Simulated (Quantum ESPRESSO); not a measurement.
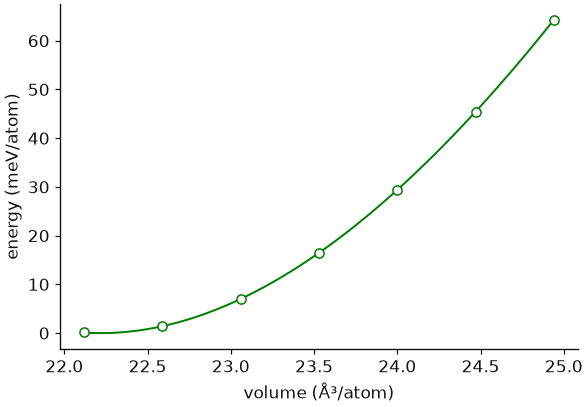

The figure shows the energy against volume for BaC₂, space group I4/mmm (No. 139).

The given structure:
```cif
data_structure
_symmetry_space_group_name_H-M 'P 1'
_symmetry_Int_Tables_number 1
_cell_length_a 4.7875
_cell_length_b 4.7875
_cell_length_c 4.7875
_cell_angle_alpha 125.192
_cell_angle_beta 125.192
_cell_angle_gamma 81.220
_cell_volume 70.59
loop_
_atom_site_label
_atom_site_type_symbol
_atom_site_fract_x
_atom_site_fract_y
_atom_site_fract_z
_atom_site_occupancy
Ba1 Ba 0.00000 0.00000 0.00000 1
C1 C 0.41299 0.41299 0.00000 1
C2 C 0.58701 0.58701 0.00000 1
```

Method: plane-wave DFT, no spin polarisation; energies at scaled volumes of the given cell, shape and fractions fixed, counted from the fit's minimum, third-order Birch-Murnaghan fit (Quantum ESPRESSO 7.5). Level: LDA.

k mesh 9×9×9; occupations Fermi–Dirac; smearing width 0.05 eV; potentials GBRV 1.5 LDA; wave cutoff 612.3 eV; density cutoff 4898 eV.

From this curve and the settings, what does the calculation give for the pressure at the same points?

The pressure falls from 0.24 GPa at volume 22.12 Å³/atom to −6.94 GPa at 24.94 Å³/atom, and changes sign near 22.19 Å³/atom.

| volume (Å³/atom) | pressure (GPa) |
| --- | --- |
| 22.12 | 0.24 |
| 22.59 | −1.30 |
| 23.06 | −2.68 |
| 23.53 | −3.92 |
| 24.00 | −5.04 |
| 24.47 | −6.04 |
| 24.94 | −6.94 |

Keep in mind: the atomic fractions, and in a volume scan the shape, are frozen while scaling, which makes layered, chain and framework solids too stiff.

The LDA equation of state behind this (3 atoms in its input) needed 4.3 min on 2 MPI ranks of Intel Xeon Platinum 8259CL (Skylake/Cascade Lake). Command: `OMP_NUM_THREADS=1 mpirun -n 2 pw.x -nk 2 -in pw.in > pw.out`. The host was shared with other jobs, which can slow a run.
